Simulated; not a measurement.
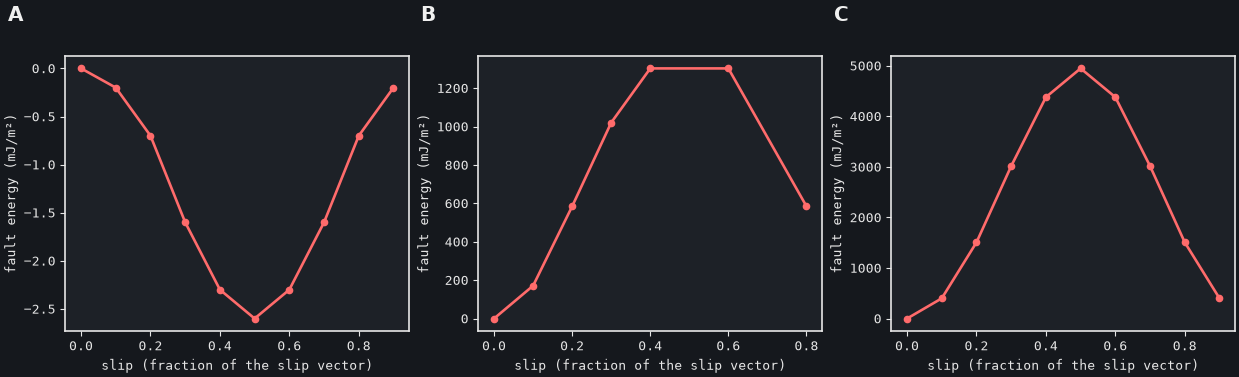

Each panel shows the fault energy against slip for one of these solids: Rh, Fm-3m (No. 225), 14.0 Å³/atom; Si₂Mo, I4/mmm (No. 139), 13.6 Å³/atom; W₂N₃, P6_3/mmc (No. 194), 12.6 Å³/atom.

Method: rigid slide of a crystal across a plane by tilting cell vector c, one fault a cell, unrelaxed, by plane-wave density functional theory with PAW datasets, free energies less that of the undisturbed cell; scalar-relativistic. Level: PBE, no spin polarisation.

Which panel belongs to which solid?

A is W₂N₃ (fault energy from −2.6 mJ/m² to 0.0 mJ/m²); B is Rh (fault energy from 0.0 mJ/m² to 1302.8 mJ/m²); C is Si₂Mo (fault energy from 0.0 mJ/m² to 4946.9 mJ/m²).

Timing: 17 of the runs behind this (PBE single point; inputs of 6 to 12 atoms) took 7.1 s to 3 min of wall time each (median 41 s), on 2 threads of virtual AMD Turin (Zen 5). The hosts were shared, and the program was a development build.
